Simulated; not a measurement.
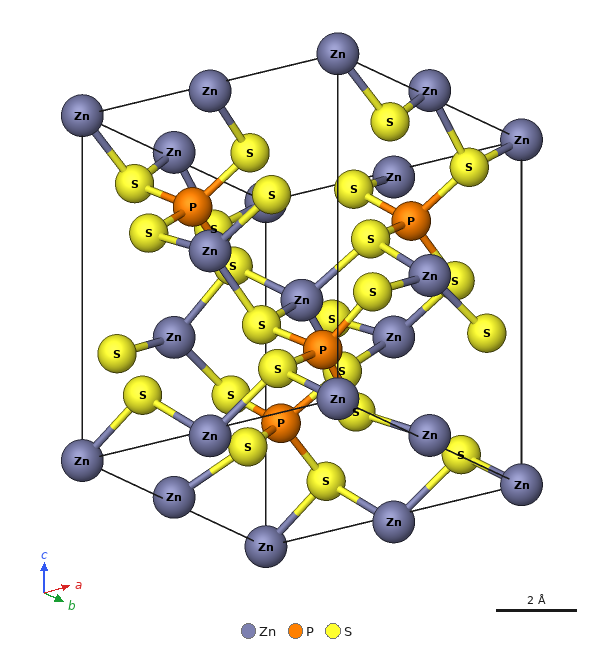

The image is a ball-and-stick drawing of a crystal, viewed from a general direction. The lines enclose the conventional unit cell; boundary atoms appear with their images.

Size of the cell: a = 7.91 Å, b = 7.91 Å, c = 9.20 Å, α = 90.00°, β = 90.00°, γ = 90.00°.

Treated as bonds: P–S up to 2.46 Å, S–Zn up to 2.95 Å (cut-off distances).

The composition is Zn3P2S8.

> Describe the coordination of P.

Each P has four S in a distorted tetrahedral arrangement at about 2.0 to 2.1 Å.

> Which atoms are bonded to Zn?

Each Zn has four S in a distorted tetrahedral arrangement at about 2.3 to 2.4 Å.

> How do the bonded atoms link up through the crystal?

The bonds build a three-dimensional framework.

The initial geometry was a structure listed in the Materials Project. Earlier steps of the study may have refined or changed the cell and positions. It went into a calculation with the program.

Time and hardware: the run behind this (26 atoms in its input) needed 4.1 min of wall time on one thread of Arm Neoverse V2. The host was shared with other jobs. The program was a development build.
